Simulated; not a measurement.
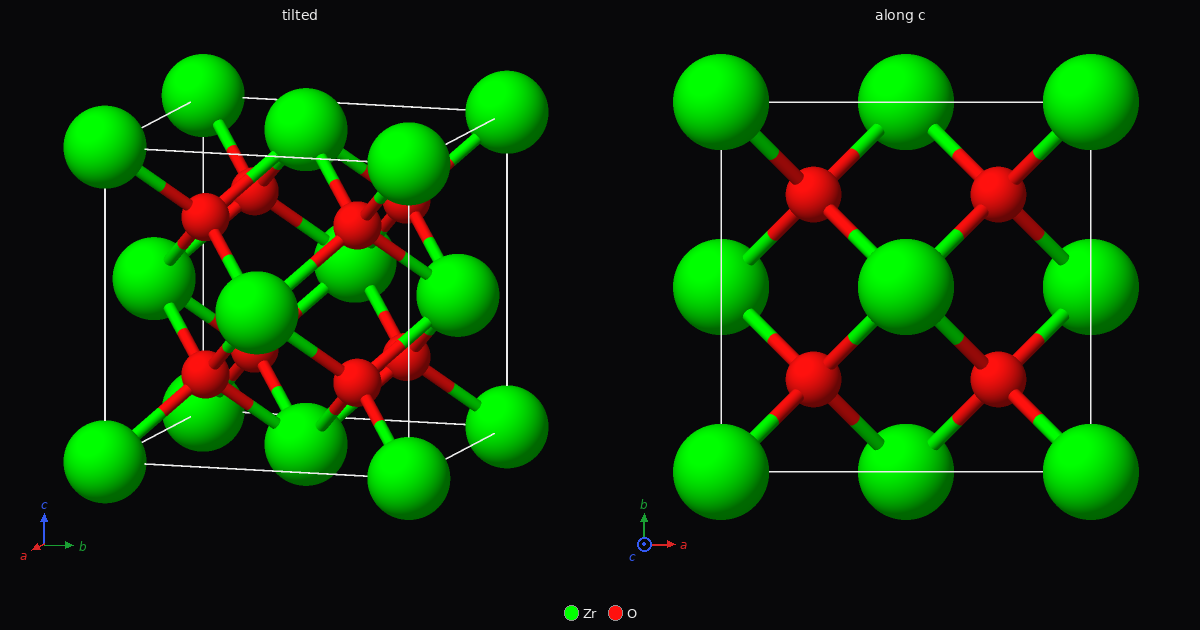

The structure above is drawn in ball-and-stick style and viewed slightly off an axis and along the c axis. The wireframe shows the conventional unit cell.

The cell is given by a = 5.19 Å, b = 5.19 Å, c = 5.19 Å, α = 90.00°, β = 90.00°, γ = 90.00°.

Q: Which compound is drawn?

A: ZrO$_{2}$. The cell holds 4 Zr, 8 O, counting shared atoms by their share.

Q: Which of the Bravais lattices applies?

A: Face-centred cubic.

Q: Which space group does it belong to?

A: Fm-3m (No. 225), with Zr on 4a and O on 8c.

Q: What lies around O?

A: Each O has four Zr in a tetrahedral arrangement at about 2.2 Å.

Q: Is the bonded network molecular, chain-like, layered or three-dimensional?

A: The bonds build a three-dimensional framework.

Its origin is a structure as deposited in the Crystallography Open Database. The cell was then strained or its atoms displaced on purpose. The atoms were relaxed in a fixed cell with DFT, PBE, plane-wave PAW, scalar-relativistic, frozen cores.

At this level of theory the cell isn't at rest (stretched, at -9 GPa), so its distances can differ from those at equilibrium, the more so the softer the solid.

The run behind this (3 atoms in its input) took 5.9 s of wall time on one thread of Intel Xeon at 2.5 GHz (Skylake/Cascade Lake), with a peak memory of 0.36 GiB. Command: `dft run input.yaml --threads 1 --pin off --max-ram 3072MiB --backend cpu --events-out ev --progress --plain --runs-dir out`. The host was shared, and the program was a development build.
